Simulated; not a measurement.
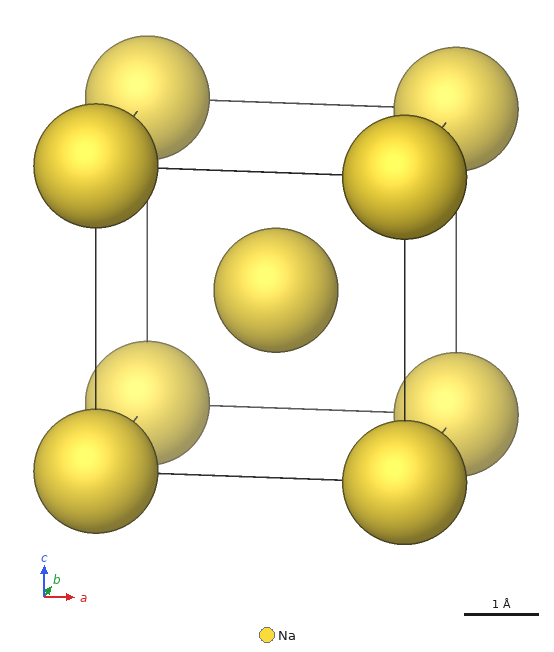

Reference structure: a symmetric starting cell of Na. Style: spheres-only. Shown: the conventional cell (2 times the calculation's cell), from a free direction. Lengths and directions refer to the drawn axes.

The calculation used an electronic-structure code, DFT PBEsol, scalar-relativistic, plane waves, PAW. Set-up: plane-wave cutoff 420 eV; k-point mesh 14 × 14 × 14; occupations gaussian; smearing width 0.1 eV; no spin polarisation.

Now this is done to it. All lengths are scaled by +0.5 % (volume +1.6 %), the atoms keeping their fractional coordinates. No relaxation follows. The starting cell wasn't computed here and needn't be at equilibrium, so the pressure needn't be due to the change alone.

Question: What is the effect?

Answer: The pressure is −0.4 GPa (not all of it need come from the change, since the unchanged cell can be under pressure at this level too). All forces vanish by symmetry. Some distances before and after: Na–Na 3.668 → 3.688 Å. The space group stays Im-3m (No. 229).

The PBEsol single point behind this took 6.7 s of wall time on one thread (processor not recorded). The command was `dft run input.yaml --threads 1 --pin off --max-ram 1331MiB --backend cpu --events-out ev --progress --plain --runs-dir out`. The program was a development build.
